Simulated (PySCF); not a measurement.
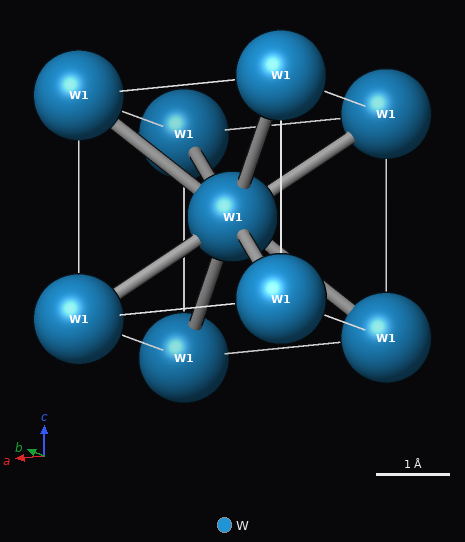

The structure (ball-and-stick view of the cell 2 times as large as that of the calculation, set on its symmetry axes, seen at an oblique angle; atoms are numbered from 1 in the order of the input). An atom can appear more than once, as a periodic image. Near neighbours in the periodic cell (some may lie outside the picture): W has 8 W at 2.74 Å.

## Electronic-structure run, with input and output: W

System: W (Im-3m, 1 atom in the cell).
Method: Kohn-Sham DFT of a periodic cell in Gaussian orbitals, r2SCAN, DZVP-MOLOPT-SR/GTH-PBE, no spin polarisation (PySCF 2.14.0).

The structure derives from an entry of the Crystallography Open Database. It belongs to a series of runs on one base structure; here: functional = r2SCAN.

**Output**
```
Discarded 0 diffused primitive functions, 0 contracted functions

PySCF version 2.14.0

[INPUT] verbose = 4
[INPUT] num. atoms = 1
[INPUT] num. electrons = 14
[INPUT] charge = 0
[INPUT] spin (= nelec alpha-beta = 2S) = 0
[INPUT] symmetry False subgroup None
[INPUT] Mole.unit = angstrom
[INPUT] Symbol           X                Y                Z      unit          X                Y                Z       unit  Magmom
[INPUT]  1 W      0.000000000000   0.000000000000   0.000000000000 AA    0.000000000000   0.000000000000   0.000000000000 Bohr   0.0

nuclear repulsion = -59.6356489439345
number of shells = 4
number of NR pGTOs = 96
number of NR cGTOs = 26
basis = DZVP-MOLOPT-SR-GTH-q14
ecp = {}
lattice vectors  a1 [-2.990198685, 2.990198685, 2.990198685]
                 a2 [2.990198685, -2.990198685, 2.990198685]
                 a3 [2.990198685, 2.990198685, -2.990198685]
dimension = 3
low_dim_ft_type = None
Cell volume = 106.945
exp_to_discard = 0.02
rcut = 29.259041624848397 (nimgs = [7 7 7])
precision = 1e-08
pseudo = GTH-PBE-q14
ke_cutoff = 93
    = [25 25 25] mesh (15625 PWs)
Create scanner for <class 'pyscf.pbc.scf.smearing.SmearingKRKS'>
Set new lattice vectors
[[-1.582345  1.582345  1.582345]
 [ 1.582345 -1.582345  1.582345]
 [ 1.582345  1.582345 -1.582345]]
New geometry
   1 W      0.000000000000   0.000000000000   0.000000000000 AA    0.000000000000   0.000000000000   0.000000000000 Bohr
Discarded 0 diffused primitive functions, 0 contracted functions

******** <class 'pyscf.scf.hf.SmearingKRKS_Scanner'> ********
method = SmearingKRKS_Scanner
initial guess = minao
damping factor = 0
level_shift factor = 0
DIIS = <class 'pyscf.scf.diis.CDIIS'>
diis_start_cycle = 1
diis_space = 8
diis_damp = 0
SCF conv_tol = 1e-07
SCF conv_tol_grad = None
SCF max_cycles = 60
direct_scf = True
direct_scf_tol = 1e-13

******** PBC SCF flags ********
N kpts = 64
Exchange divergence treatment (exxdiv) = ewald
    madelung (= occupied orbital energy shift) = 0.1521317575100393
    Total energy shift due to Ewald probe charge = -1/2 * Nelec*madelung = -1.06492230257
Smearing method = fermi
DF object = <pyscf.pbc.df.fft.FFTDF object>
XC functionals = r2scan
small_rho_cutoff = 0
Uniform grid, mesh = [25 25 25]
Set gradient conv threshold to 0.000316228
nelec by numeric integration = 14.00000385075974
init E= -67.8586148453919
    sigma = 0.00183747  Optimized mu = 0.888081313282  entropy = 0.0561734766324
nelec by numeric integration = 13.999999999999984
    Total E(T) = -68.2047614315618  Free energy = -68.2048646486399  E0 = -68.2048130401009
cycle= 1 E= -68.2047614315618  delta_E= -0.346  |g|= 2.71  |ddm|= 29.7
    sigma = 0.00183747  Optimized mu = 0.799763955381  entropy = 0.00190024092586
nelec by numeric integration = 14.00000000000002
    Total E(T) = -68.2329436130245  Free energy = -68.2329471046602  E0 = -68.2329453588424
cycle= 2 E= -68.2329436130245  delta_E= -0.0282  |g|= 1.35  |ddm|= 19.1
    sigma = 0.00183747  Optimized mu = 0.826826336445  entropy = 0.00457606342225
nelec by numeric integration = 14.000000000000005
    Total E(T) = -68.2456930133333  Free energy = -68.2457014217126  E0 = -68.2456972175229
cycle= 3 E= -68.2456930133333  delta_E= -0.0127  |g|= 0.0433  |ddm|= 6.94
    sigma = 0.00183747  Optimized mu = 0.825757670096  entropy = 0.00430438223293
nelec by numeric integration = 14.000000000000005
    Total E(T) = -68.2457047203064  Free energy = -68.2457126294796  E0 = -68.245708674893
cycle= 4 E= -68.2457047203064  delta_E= -1.17e-05  |g|= 0.00049  |ddm|= 0.192
    sigma = 0.00183747  Optimized mu = 0.825769406091  entropy = 0.00429932288213
nelec by numeric integration = 14.000000000000004
    Total E(T) = -68.2457047319948  Free energy = -68.2457126318717  E0 = -68.2457086819332
cycle= 5 E= -68.2457047319948  delta_E= -1.17e-08  |g|= 1.36e-05  |ddm|= 0.00335
    sigma = 0.00183747  Optimized mu = 0.825769737028  entropy = 0.00429929075825
nelec by numeric integration = 14.000000000000005
    Total E(T) = -68.2457047320575  Free energy = -68.2457126318753  E0 = -68.2457086819664
Extra cycle  E= -68.2457047320575  delta_E= -6.26e-11  |g|= 7.49e-06  |ddm|= 0.000128
converged SCF energy = -68.2457047320575
ASE energy = -1857.06021567 eV
levels (eV)
k  0.0000  0.0000  0.0000   -53.432 -16.571 -16.571 -16.571 12.426 21.449 21.449 21.449 25.431 25.431 39.163 39.163
k  0.0000 -0.0000  0.2500   -53.356 -17.296 -16.801 -16.574 14.997 20.022 20.714 24.321 24.652 25.561 39.632 40.498
k  0.0000 -0.0000  0.5000   -53.279 -17.964 -17.023 -16.578 16.043 18.932 23.135 25.211 26.297 29.204 34.456 36.044
k -0.0000  0.0000  0.7500   -53.356 -17.296 -16.801 -16.574 14.997 20.022 20.714 24.321 24.652 25.561 39.632 40.498
k  0.0000  0.2500 -0.0000   -53.356 -17.296 -16.801 -16.574 14.997 20.022 20.714 24.321 24.652 25.561 39.632 40.498
k  0.0000  0.2500  0.2500   -53.279 -17.715 -17.163 -16.718 17.517 19.241 20.260 24.792 26.220 30.044 34.397 38.178
k -0.0000  0.2500  0.5000   -53.279 -17.715 -17.163 -16.718 17.517 19.241 20.260 24.792 26.220 30.044 34.397 38.178
k  0.0000  0.2500  0.7500   -53.356 -17.296 -16.801 -16.574 14.997 20.022 20.714 24.321 24.652 25.561 39.632 40.498
k  0.0000  0.5000 -0.0000   -53.279 -17.964 -17.023 -16.578 16.043 18.932 23.135 25.211 26.297 29.204 34.456 36.044
k  0.0000  0.5000  0.2500   -53.279 -17.715 -17.163 -16.718 17.517 19.241 20.260 24.792 26.220 30.044 34.397 38.178
k  0.0000  0.5000  0.5000   -53.279 -17.964 -17.023 -16.578 16.043 18.932 23.135 25.211 26.297 29.204 34.456 36.044
k  0.0000  0.5000  0.7500   -53.279 -17.715 -17.163 -16.718 17.517 19.241 20.260 24.792 26.220 30.044 34.397 38.178
k -0.0000  0.7500  0.0000   -53.356 -17.296 -16.801 -16.574 14.997 20.022 20.714 24.321 24.652 25.561 39.632 40.498
k -0.0000  0.7500  0.2500   -53.356 -17.296 -16.801 -16.574 14.997 20.022 20.714 24.321 24.652 25.561 39.632 40.498
k  0.0000  0.7500  0.5000   -53.279 -17.715 -17.163 -16.718 17.517 19.241 20.260 24.792 26.220 30.044 34.397 38.178
k -0.0000  0.7500  0.7500   -53.279 -17.715 -17.163 -16.718 17.517 19.241 20.260 24.792 26.220 30.044 34.397 38.178
k  0.2500  0.0000 -0.0000   -53.356 -17.296 -16.801 -16.574 14.997 20.022 20.714 24.321 24.652 25.561 39.632 40.498
k  0.2500  0.0000  0.2500   -53.279 -17.715 -17.163 -16.718 17.517 19.241 20.260 24.792 26.220 30.044 34.397 38.178
k  0.2500  0.0000  0.5000   -53.279 -17.715 -17.163 -16.718 17.517 19.241 20.260 24.792 26.220 30.044 34.397 38.178
k  0.2500  0.0000  0.7500   -53.356 -17.296 -16.801 -16.574 14.997 20.022 20.714 24.321 24.652 25.561 39.632 40.498
k  0.2500  0.2500 -0.0000   -53.279 -17.715 -17.163 -16.718 17.517 19.241 20.260 24.792 26.220 30.044 34.397 38.178
k  0.2500  0.2500  0.2500   -53.268 -17.275 -17.275 -17.275 19.465 19.465 19.465 26.452 26.452 30.955 35.614 35.614
k  0.2500  0.2500  0.5000   -53.279 -17.715 -17.163 -16.718 17.517 19.241 20.260 24.792 26.220 30.044 34.397 38.178
k  0.2500  0.2500  0.7500   -53.290 -17.320 -17.049 -17.049 17.116 19.827 22.104 22.104 24.128 26.610 41.601 43.799
k  0.2500  0.5000  0.0000   -53.279 -17.715 -17.163 -16.718 17.517 19.241 20.260 24.792 26.220 30.044 34.397 38.178
k  0.2500  0.5000  0.2500   -53.279 -17.715 -17.163 -16.718 17.517 19.241 20.260 24.792 26.220 30.044 34.397 38.178
k  0.2500  0.5000  0.5000   -53.223 -17.758 -17.289 -17.076 17.623 18.833 21.942 22.835 28.675 30.341 33.546 37.377
k  0.2500  0.5000  0.7500   -53.223 -17.758 -17.289 -17.076 17.623 18.833 21.942 22.835 28.675 30.341 33.546 37.377
k  0.2500  0.7500 -0.0000   -53.356 -17.296 -16.801 -16.574 14.997 20.022 20.714 24.321 24.652 25.561 39.632 40.498
k  0.2500  0.7500  0.2500   -53.290 -17.320 -17.049 -17.049 17.116 19.827 22.104 22.104 24.128 26.610 41.601 43.799
k  0.2500  0.7500  0.5000   -53.223 -17.758 -17.289 -17.076 17.623 18.833 21.942 22.835 28.675 30.341 33.546 37.377
k  0.2500  0.7500  0.7500   -53.290 -17.320 -17.049 -17.049 17.116 19.827 22.104 22.104 24.128 26.610 41.601 43.799
k  0.5000  0.0000 -0.0000   -53.279 -17.964 -17.023 -16.578 16.043 18.932 23.135 25.211 26.297 29.204 34.456 36.044
k  0.5000  0.0000  0.2500   -53.279 -17.715 -17.163 -16.718 17.517 19.241 20.260 24.792 26.220 30.044 34.397 38.178
k  0.5000  0.0000  0.5000   -53.279 -17.964 -17.023 -16.578 16.043 18.932 23.135 25.211 26.297 29.204 34.456 36.044
k  0.5000  0.0000  0.7500   -53.279 -17.715 -17.163 -16.718 17.517 19.241 20.260 24.792 26.220 30.044 34.397 38.178
k  0.5000  0.2500  0.0000   -53.279 -17.715 -17.163 -16.718 17.517 19.241 20.260 24.792 26.220 30.044 34.397 38.178
k  0.5000  0.2500  0.2500   -53.279 -17.715 -17.163 -16.718 17.517 19.241 20.260 24.792 26.220 30.044 34.397 38.178
k  0.5000  0.2500  0.5000   -53.223 -17.758 -17.289 -17.076 17.623 18.833 21.942 22.835 28.675 30.341 33.546 37.377
k  0.5000  0.2500  0.7500   -53.223 -17.758 -17.289 -17.076 17.623 18.833 21.942 22.835 28.675 30.341 33.546 37.377
Mulliken charges [-0.]
nelec by numeric integration = 14.000000000000005
k  0.0000  0.0000  0.0000    -53.432  -16.571  -16.571  -16.571   12.426   21.449   21.449   21.449   25.431   25.431   39.163   39.163   39.163
k  0.0625 -0.0625  0.0625    -53.421  -16.649  -16.607  -16.607   12.825   21.399   21.399   21.627   24.787   25.630   39.784   39.975   39.975
k  0.1250 -0.1250  0.1250    -53.389  -16.851  -16.709  -16.709   13.944   21.356   21.356   22.153   23.260   26.135   41.138   42.212   42.212
k  0.1875 -0.1875  0.1875    -53.342  -17.101  -16.864  -16.864   15.537   21.483   21.534   21.534   23.004   26.606   42.535   42.551   44.863
k  0.2500 -0.2500  0.2500    -53.290  -17.320  -17.049  -17.049   17.116   19.827   22.104   22.104   24.128   26.610   41.601   43.799   43.905
k  0.3125 -0.3125  0.3125    -53.240  -17.465  -17.237  -17.237   17.940   18.456   23.160   23.160   25.432   26.748   40.349   40.349   42.822
k  0.3750 -0.3750  0.3750    -53.200  -17.531  -17.399  -17.399   17.444   17.617   24.722   24.722   26.746   28.147   36.690   36.690   43.425
k  0.4375 -0.4375  0.4375    -53.175  -17.546  -17.507  -17.507   16.827   16.924   26.707   26.707   27.787   30.295   33.420   33.420   42.298
k  0.5000 -0.5000  0.5000    -53.166  -17.545  -17.545  -17.545   16.619   16.619   28.196   28.196   28.196   31.514   31.514   31.514   41.000
k  0.4000 -0.4000  0.5000    -53.177  -17.587  -17.497  -17.458   16.906   16.990   26.038   26.171   28.284   31.399   32.440   33.570   42.917
k  0.3000 -0.3000  0.5000    -53.205  -17.693  -17.369  -17.224   17.511   18.065   23.178   23.525   28.522   30.872   33.242   36.219   43.979
k  0.2000 -0.2000  0.5000    -53.240  -17.823  -17.208  -16.925   17.400   19.727   20.890   22.830   28.832   29.603   33.823   38.412   41.055
k  0.1000 -0.1000  0.5000    -53.268  -17.926  -17.074  -16.676   16.481   19.433   21.744   24.191   27.684   29.098   34.265   37.704   40.047
k  0.0000  0.0000  0.5000    -53.279  -17.964  -17.023  -16.578   16.043   18.932   23.135   25.211   26.297   29.204   34.456   36.044   40.716
k  0.0000  0.0000  0.4000    -53.294  -17.840  -16.981  -16.577   16.064   19.123   21.996   25.243   26.089   27.890   35.886   36.846   42.754
k  0.0000  0.0000  0.3000    -53.332  -17.508  -16.870  -16.576   15.614   19.658   20.775   24.864   25.466   25.708   38.740   38.925   47.200
k  0.0000  0.0000  0.2000    -53.380  -17.078  -16.731  -16.573   14.243   20.416   20.914   23.326   24.562   25.467   40.088   41.460   43.056
k  0.0000  0.0000  0.1000    -53.418  -16.714  -16.616  -16.572   12.930   21.137   21.346   21.930   24.969   25.418   39.634   40.198   40.346
k  0.0000  0.0000  0.0000    -53.432  -16.571  -16.571  -16.571   12.426   21.449   21.449   21.449   25.431   25.431   39.163   39.163   39.163
k  0.0312  0.0312  0.0312    -53.424  -16.664  -16.581  -16.581   12.725   21.300   21.300   21.784   25.280   25.280   39.416   39.852   39.852
k  0.0625  0.0625  0.0625    -53.400  -16.909  -16.610  -16.610   13.560   20.847   20.847   22.794   25.078   25.078   40.178   41.199   41.199
k  0.0938  0.0938  0.0938    -53.367  -17.219  -16.664  -16.664   14.776   20.197   20.197   24.466   25.120   25.120   41.457   41.457   41.460
k  0.1250  0.1250  0.1250    -53.331  -17.494  -16.746  -16.746   16.195   19.583   19.583   25.397   25.397   26.707   40.296   40.296   41.028
k  0.1562  0.1562  0.1562    -53.301  -17.656  -16.855  -16.855   17.658   19.181   19.181   25.774   25.774   29.279   36.658   38.832   38.832
k  0.1875  0.1875  0.1875    -53.281  -17.663  -16.988  -16.988   18.954   19.055   19.055   26.125   26.125   31.699   33.382   37.562   37.562
k  0.2188  0.2188  0.2188    -53.271  -17.520  -17.132  -17.132   19.180   19.180   19.685   26.365   26.365   31.119   34.248   36.520   36.520
k  0.2500  0.2500  0.2500    -53.268  -17.275  -17.275  -17.275   19.465   19.465   19.465   26.452   26.452   30.955   35.614   35.614   35.614
k  0.2812  0.1562  0.2812    -53.269  -17.400  -17.400  -17.006   18.673   19.766   19.766   26.351   26.351   30.795   34.875   34.875   38.097
k  0.3125  0.0625  0.3125    -53.266  -17.497  -17.496  -16.806   18.083   19.899   19.899   26.058   26.058   31.056   34.502   34.502   40.694
k  0.3438 -0.0312  0.3438    -53.255  -17.557  -17.557  -16.746   18.174   19.677   19.677   25.758   25.758   31.569   34.522   34.522   43.831
k  0.3750 -0.1250  0.3750    -53.237  -17.584  -17.584  -16.842   19.040   19.040   19.119   25.757   25.757   32.095   34.550   34.550   45.983
k  0.4062 -0.2188  0.4062    -53.213  -17.583  -17.583  -17.051   18.179   18.179   20.911   26.163   26.163   32.574   34.112   34.112   45.803
k  0.4375 -0.3125  0.4375    -53.190  -17.568  -17.568  -17.291   17.370   17.370   23.417   26.886   26.886   32.838   33.163   33.163   45.316
k  0.4688 -0.4062  0.4688    -53.173  -17.552  -17.552  -17.476   16.815   16.815   26.307   27.730   27.730   32.076   32.076   32.420   42.227
k  0.5000 -0.5000  0.5000    -53.166  -17.545  -17.545  -17.545   16.619   16.619   28.196   28.196   28.196   31.514   31.514   31.514   41.000
k  0.2500  0.2500  0.2500    -53.268  -17.275  -17.275  -17.275   19.465   19.465   19.465   26.452   26.452   30.955   35.614   35.614   35.614
k  0.1875  0.1875  0.3125    -53.270  -17.540  -17.238  -17.009   18.811   19.002   20.282   26.241   26.429   31.006   33.713   36.875   37.013
k  0.1250  0.1250  0.3750    -53.274  -17.764  -17.150  -16.783   17.507   18.855   21.387   25.767   26.373   31.701   32.207   36.947   38.898
k  0.0625  0.0625  0.4375    -53.277  -17.912  -17.060  -16.632   16.440   18.890   22.546   25.361   26.319   29.977   33.735   36.341   40.334
k  0.0000  0.0000  0.5000    -53.279  -17.964  -17.023  -16.578   16.043   18.932   23.135   25.211   26.297   29.204   34.456   36.044   40.716
```

This output came from the following input.

**The input**
```python
import json
import numpy as np
from pyscf.pbc import gto, scf, dft, df
from pyscf.pbc.tools import pyscf_ase
from ase.io import read

atoms = read('POSCAR')
cell = pyscf_ase.cell_from_ase(atoms)
cell.basis = 'DZVP-MOLOPT-SR-GTH-q14'
cell.pseudo = 'GTH-PBE-q14'
cell.ke_cutoff = 93  # hartree
cell.exp_to_discard = 0.02
cell.precision = 1e-08
cell.max_memory = 5880  # MB
cell.verbose = 4
cell.build()

res = {}
kpts = cell.make_kpts([4, 4, 4])
mf = dft.KRKS(cell, kpts, xc='r2scan')
mf = mf.multigrid_numint()
mf = mf.smearing(sigma=0.00183747, method='fermi')  # hartree
mf.conv_tol = 1e-07
mf.max_cycle = 60

atoms.calc = pyscf_ase.PySCF(method=mf)
print('ASE energy = %.8f eV' % atoms.get_potential_energy())
mf = atoms.calc.method_scan
res.update(converged=bool(mf.converged), e_tot=mf.e_tot, nelec=cell.nelectron, nao=cell.nao, mesh=list(map(int, cell.mesh)), a=cell.lattice_vectors().tolist(), coords=cell.atom_coords().tolist(),
           mo_energy=[np.real(x).tolist() for x in mf.mo_energy], mo_occ=[np.real(x).tolist() for x in mf.mo_occ])
res.update(e_free=mf.e_free, e_zero=mf.e_zero)
res.update(kpts=cell.get_scaled_kpts(kpts).tolist())
res['parts'] = {k: float(np.real(v)) for k, v in mf.scf_summary.items() if np.isscalar(v)}
json.dump(res, open('results.json', 'w'))
if not mf.converged:
    raise SystemExit('SCF not converged')

print('levels (eV)')
for i, kp in enumerate(res['kpts'][:40]):
    print('k %7.4f %7.4f %7.4f  ' % tuple(kp), ' '.join('%.3f' % (x * 27.211386) for x in res['mo_energy'][i][:12]))

# Mulliken populations
dm, s = np.asarray(mf.make_rdm1()), np.asarray(mf.get_ovlp())
sites = cell.aoslice_by_atom()[:, 2:]
tot = np.einsum('kij,kji->i', dm, s).real / len(kpts)
res['mulliken'] = [cell.atom_charge(i) - tot[a0:a1].sum() for i, (a0, a1) in enumerate(sites)]
print('Mulliken charges', np.round(res['mulliken'], 5))

path = pyscf_ase.bandpath(cell, npoints=40)
scaled = path.kpts
e_kn = mf.get_bands(cell.get_abs_kpts(scaled))[0]
res.update(band_k=np.asarray(scaled).tolist(), bands=np.asarray(e_kn).real.tolist())
for kp, e in zip(scaled, np.asarray(e_kn).real):
    print('k %7.4f %7.4f %7.4f  ' % tuple(kp), ' '.join('%8.3f' % (x * 27.211386) for x in e[:13]))
res['done'] = True
json.dump(res, open('results.json', 'w'))
```

**File POSCAR**
```
W
1.0
   -1.5823450000      1.5823450000      1.5823450000
    1.5823450000     -1.5823450000      1.5823450000
    1.5823450000      1.5823450000     -1.5823450000
W
1
Direct
    0.0000000000      0.0000000000      0.0000000000
```

Run as:
```bash
OMP_NUM_THREADS=4 python -u run.py > log
```

**Key numbers**

| quantity | value |
| --- | --- |
| outcome | converged |
| space group (tolerance 0.01 Å) | Im-3m (229) |
| electrons treated | 14 |
| free energy | −1857.0604 eV |
| total energy | −1857.0602 eV |
| Fermi energy | 22.470 eV |
| gap on the k-point mesh | none (metallic) |
| hardware | 4 threads of Intel Xeon @ 2.50GHz (Skylake/Cascade Lake), 189 GiB of memory available, shared host |
| wall time | 4.1 min (CPU time 15 min) |
| peak memory | 5.5 GiB |

**Remarks**

Points of doubt noted for this run: coarse mesh. Spin–orbit coupling is left out, which matters for W. The k-point mesh may be coarse for a cell of this size, so the results may not be converged.
